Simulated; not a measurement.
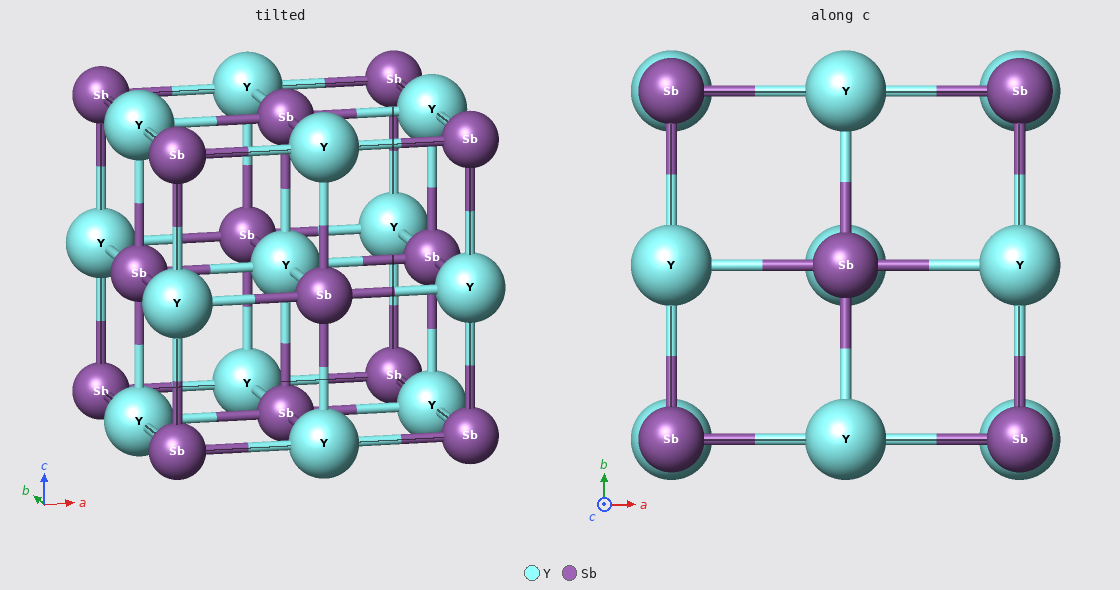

The image is a ball-and-stick drawing of a crystal, viewed slightly off an axis and along the c axis. The conventional unit cell is drawn as a box. Cell: a = 6.12 Å, b = 6.12 Å, c = 6.12 Å, α = 90.00°, β = 90.00°, γ = 90.00°.

The model was built from a structure as deposited in the Crystallography Open Database. Earlier steps of the study, as a rule a relaxation of our own, may have changed the cell and positions, so they can lie some per cent off the listed ones. A calculation with the program used it as input.

Q: Caption:

A: The structure is one of YSb. Space group Fm-3m (No. 225), lattice face-centred cubic. The structure is of the kind named rock salt (NaCl type). In the cell are 4 Y, 4 Sb, which makes 4 formula units. Y is coordinated by six Sb in an octahedral arrangement at about 3.1 Å. The Sb atoms are each bonded to six Y in an octahedral arrangement at about 3.1 Å. The bonds build a three-dimensional framework.

The calculation used an electronic-structure code, DFT PBEsol, scalar-relativistic, plane waves, PAW, with cutoff 420 eV, k-points about 0.15 Å⁻¹ apart, Gaussian smearing of 0.1 eV, no spin polarisation.

Q: Does it come out as a metal, or with a gap?

A: No gap: in this calculation bands cross the Fermi level.

Q: How charged are the atoms, by the Bader scheme?

A: Y +1.58 e; Sb -1.58 e.

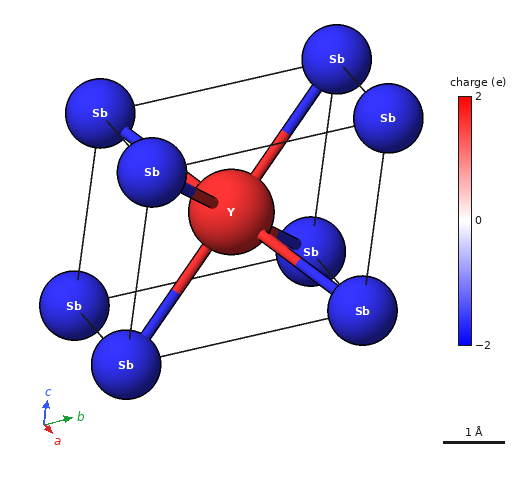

The atoms coloured by those charges. The run's cell of 2 atoms is drawn, so axes and origin can differ from the first picture.

Q: Is the structure relaxed at this level of theory?

A: Yes. All forces vanish to within 0.01 eV/Å. The pressure is 0.0 GPa, close to zero.

Time and hardware: a run of the PBEsol single point behind this (2 atoms in its input) took 17 s on one thread of Arm Neoverse V2, with a peak memory of 0.39 GiB. The command was `dft run input.yaml --threads 1 --pin off --max-ram 2560MiB --backend cpu --events-out ev --progress --plain --runs-dir out`. The host was shared, so the time is rough. The program was a development build.
